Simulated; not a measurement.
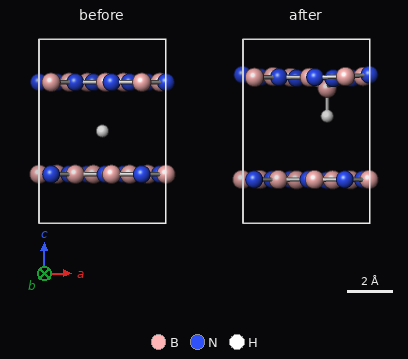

The structure of a defect cell of composition B$_{14}$HN$_{14}$ (cell charge −1) before (left) and after (right) a relaxation, at one scale.

Style: ball-and-stick. Shown: the cell of the calculation (origin shifted), along the b axis.

Case: H interstitial, charge -1, atoms relaxed.

The calculation used DFT PBE, scalar-relativistic, plane waves, PAW.

Input
```yaml
crystal:
  lattice:
    - [6.2804528854, -2.1756126984, 0.0]
    - [-5.0243623083, -4.3512253968, 0.0]
    - [0.0, 0.0, -8.3431560662]
  atoms:
    - { symbol: B, position: [0.0952380952, 0.619047619, 0.75] }
    - { symbol: B, position: [0.380952381, 0.4761904762, 0.75] }
    - { symbol: B, position: [0.9523809524, 0.1904761905, 0.75] }
    - { symbol: B, position: [0.6666666667, 0.3333333333, 0.75] }
    - { symbol: B, position: [0.2380952381, 0.0476190476, 0.75] }
    - { symbol: B, position: [0.8095238095, 0.7619047619, 0.75] }
    - { symbol: B, position: [0.5238095238, 0.9047619048, 0.75] }
    - { symbol: B, position: [0.3333333333, 0.6666666667, 0.25] }
    - { symbol: B, position: [0.619047619, 0.5238095238, 0.25] }
    - { symbol: B, position: [0.1904761905, 0.2380952381, 0.25] }
    - { symbol: B, position: [0.9047619048, 0.380952381, 0.25] }
    - { symbol: B, position: [0.4761904762, 0.0952380952, 0.25] }
    - { symbol: B, position: [0.0476190476, 0.8095238095, 0.25] }
    - { symbol: B, position: [0.7619047619, 0.9523809524, 0.25] }
    - { symbol: "N", position: [0.0952380952, 0.619047619, 0.25] }
    - { symbol: "N", position: [0.380952381, 0.4761904762, 0.25] }
    - { symbol: "N", position: [0.9523809524, 0.1904761905, 0.25] }
    - { symbol: "N", position: [0.6666666667, 0.3333333333, 0.25] }
    - { symbol: "N", position: [0.2380952381, 0.0476190476, 0.25] }
    - { symbol: "N", position: [0.8095238095, 0.7619047619, 0.25] }
    - { symbol: "N", position: [0.5238095238, 0.9047619048, 0.25] }
    - { symbol: "N", position: [0.3333333333, 0.6666666667, 0.75] }
    - { symbol: "N", position: [0.619047619, 0.5238095238, 0.75] }
    - { symbol: "N", position: [0.1904761905, 0.2380952381, 0.75] }
    - { symbol: "N", position: [0.9047619048, 0.380952381, 0.75] }
    - { symbol: "N", position: [0.4761904762, 0.0952380952, 0.75] }
    - { symbol: "N", position: [0.0476190476, 0.8095238095, 0.75] }
    - { symbol: "N", position: [0.7619047619, 0.9523809524, 0.75] }
    - { symbol: H, position: [0.0233620209, 0.0262596585, -0.0155162297] }
total_charge: -1
basis:
  ecutwfc: 420
  xc_grid: 2
kpoints:
  mp_grid: { grid: [2, 2, 2], shift: [0.0, 0.0, 0.0] }
hamiltonian:
  xc: pbe
scf:
  occupations: { method: gaussian, width: 0.02 }
output:
  forces: true
  stress: false
  eigenvalues: true
  write_density: true
  write_potential: true
  elf: true
  volumetric_format: npy
relax:
  adjacent_minimum: "off"
  f_tol: 0.02
  max_steps: 60
```

Command:
```bash
dft run input.yaml --threads 4 --pin off --max-ram 10240MiB --backend cpu --events-out ev --progress --plain --runs-dir out
```

Question: Summarise the run.

Answer: Over 16 geometry steps the energy falls by 1.949 eV per cell of the calculation. The largest force component goes from 1.2 to 0.01 eV/Å. H29 moves most: 1.41 Å roughly along [2 3 1]. By element the largest moves are H 1.41 Å, N 0.34 Å, B 0.28 Å. The lattice vectors keep their values. Among the contacts that change: B10–H29 2.561 → 1.264 Å, B10–N16 1.450 → 1.540 Å, B11–N17 1.450 → 1.428 Å, B11–N15 1.450 → 1.461 Å. New near contacts form, among them: B10–H29 (2.56 → 1.26 Å). Among the angles between lasting bonds that change: N16–B10–N17 120.0° → 111.5°. The run took 62 s on 4 threads of Arm Neoverse V2, on a shared host, peak memory 0.97 GiB.

Limits of the set-up: the periodic images lie only 6.6 Å apart, so the values are limited by the cell's size; the cell is charged, on a uniform background, and energies carry no finite-size correction.
